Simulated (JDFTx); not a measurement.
**A series of single points on TaS$_{2}$**

System: TaS$_{2}$ (P-3m1, 3 atoms in the cell).
Method: Kohn-Sham DFT of a periodic cell, PBE, PseudoDojo-SR-PBE-0.5-standard, no spin polarisation (JDFTx 1.7.0 (patched build)).

The 7 runs differ only in the geometry, by an even scaling of the cell at fixed fractional positions. The structure derives from an entry of the Crystallography Open Database.

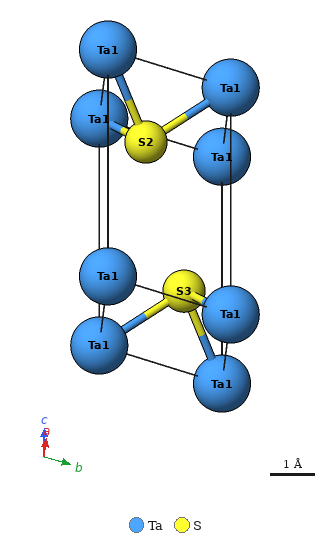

Figure 1. The structure of run 4 (ball-and-stick view of the cell of the calculation, seen at an oblique angle; atoms are numbered from 1 in the order of the input).

### Input of run 4
```
lattice \
    6.3305825175    -3.1652912587     0.0000000000 \
    0.0000000000     5.4824452809     0.0000000000 \
    0.0000000000     0.0000000000    11.0737950903
coords-type Lattice
ion Ta     0.0000000000     0.0000000000     0.0000000000 1
ion S      0.6666666667     0.3333333333     0.7500000000 1
ion S      0.3333333333     0.6666666667     0.2500000000 1

ion-species pseudo/Ta.upf
ion-species pseudo/S.upf
elec-cutoff 29 232
elec-ex-corr gga-PBE
kpoint-folding 9 9 5
elec-smearing Fermi 0.0018374661
elec-n-bands 19
electronic-SCF nIterations 100 energyDiffThreshold 1e-09
electronic-minimize nIterations 30 energyDiffThreshold 1e-7
forces-output-coords Cartesian

dump-name run.$VAR
dump End Ecomponents EigStats BandEigs Kpoints Forces Stress
```

Command:
```bash
jdftx -c 1 -i TaS2.in -o TaS2.out
```

Run 6 differs from it as follows:
```diff
-    6.3305825175    -3.1652912587     0.0000000000 \
-    0.0000000000     5.4824452809     0.0000000000 \
-    0.0000000000     0.0000000000    11.0737950903
+    6.4138892093    -3.2069446046     0.0000000000 \
+    0.0000000000     5.5545909923     0.0000000000 \
+    0.0000000000     0.0000000000    11.2195196317
```

### Results, with one run withheld

```tsv
run	volume per atom (Å³)	free energy per atom, from the lowest run given (meV)	pressure (GPa)
1	17.845	135.57	20.12
2	18.225	92.76	16.06
3	18.605	59.09	12.39
4	18.984	33.72	9.06
5	19.364	15.87	6.04
6	19.744	?	?
7	20.123	0.00	0.81
```

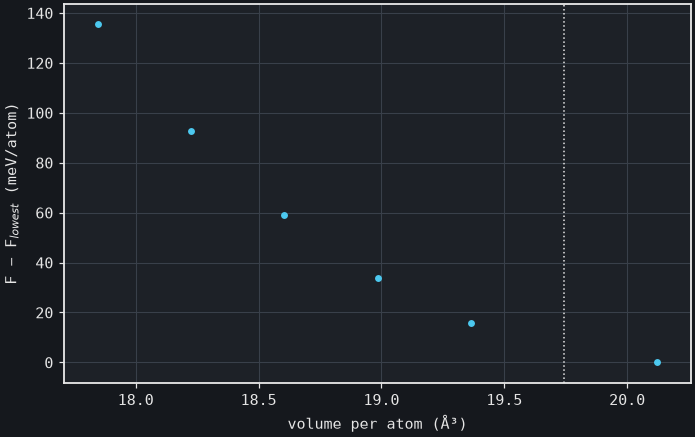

Figure 2. Free energy per atom of the runs given; the dotted line marks run 6.

Estimate the energy of run 6 from the others.

A cubic polynomial in V^(−2/3) (the Birch–Murnaghan form), fitted to the 6 runs given, misses them by at most 0.02 meV per atom. With x = V^(−2/3) − 0.14127 Å⁻², it reads F = 42.883 + 12930 x + 9.6765e+05 x² + 37147 x³ (meV per atom). At run 6 it gives 4.82 meV per atom, and the run itself gives 4.84. The slope of the fit gives a pressure −dF/dV of 3.30 GPa there, and the run prints 3.30 GPa. The fit has no minimum inside this range.

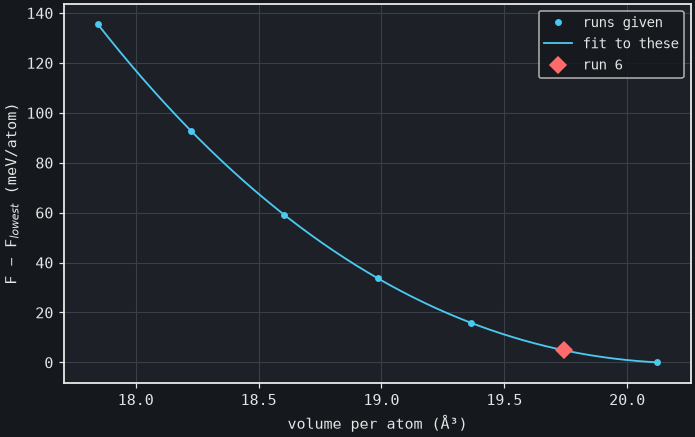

Figure 3. The fit and the withheld run.

### Some lines of the output (run 6)
```
[...]
unit cell volume = 399.713
     Etot =      -79.6983469225676799
        F =      -79.6989123532898418
	HOMO-LUMO gap: +0.001883
	Optical gap  : +0.033194 at state 0 ( [ +0.000000 +0.000000 +0.000000 ] spin 0 )
```

Notes: Spin–orbit coupling is left out, which matters for Ta. The cell holds an odd number of electrons but the run has no spin polarisation, so it comes out as a metal.

Run times: 7 timed runs behind this (PBE equation of state; inputs of 3 atoms) took 1.8 to 1.9 min of wall time each (median 1.8 min), on one thread of Arm Neoverse V2. The hosts were shared, so the times are rough.
